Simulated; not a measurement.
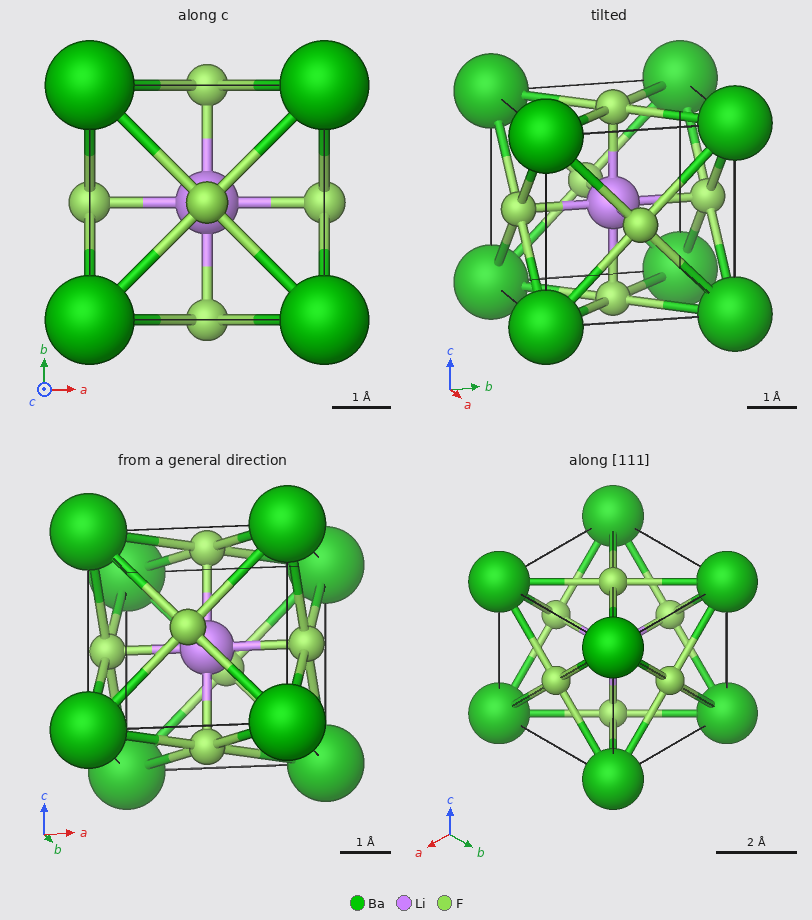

We look at a ball-and-stick model of the crystal along the c axis, slightly off an axis, from a general direction and along [111]. One conventional unit cell is framed, with atoms on its boundary repeated.

Cell constants: a = 4.06 Å, b = 4.06 Å, c = 4.06 Å, α = 90.00°, β = 90.00°, γ = 90.00°.

Question: Determine the stoichiometry.

Answer: BaLiF₃. The cell holds 1 Ba, 1 Li, 3 F, counting shared atoms by their share.

Question: What space-group symmetry does the structure have?

Answer: Pm-3m (No. 221), with Ba on 1a, Li on 1b and F on 3c.

Question: Which prototype does it follow?

Answer: Cubic perovskite.

Question: What kind of network do the bonds form?

Answer: The bonds build a three-dimensional framework.

The structure was taken from a structure listed in the Materials Project. The cell was then strained or its atoms displaced on purpose. It was the input of a calculation with the program.

Run time: the r2SCAN single point behind this (5 atoms in its input) took 2 s (wall time) on 4 threads of Arm Neoverse V1, with a peak memory of 0.48 GiB. The host was shared with other jobs. The program was a development build.
